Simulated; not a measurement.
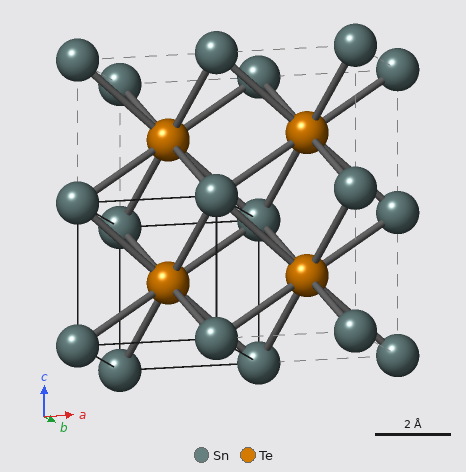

We look at a ball-and-stick model of the crystal from a general direction. The structure is repeated 2×1×2 times; solid lines mark one conventional unit cell.

Notes on the structure:

Its composition is SnTe. The atoms follow space group Pm-3m (No. 221); the Bravais lattice is primitive cubic. The structure is of the kind named caesium chloride (CsCl, B2) type. Atoms per cell: 2 (1 Sn, 1 Te). Each Sn has eight Te in a cubic arrangement at about 3.4 Å. Around each Te lie eight Sn in a cubic arrangement at about 3.4 Å. The bonds build a three-dimensional framework.

The initial geometry was a structure listed in the Materials Project. Earlier steps of the study may have refined or changed the cell and positions. The program was used for an electronic-structure calculation on it.

The LDA single point behind this (2 atoms in its input) took 1.4 s on one thread (processor not recorded). The program was a development build.
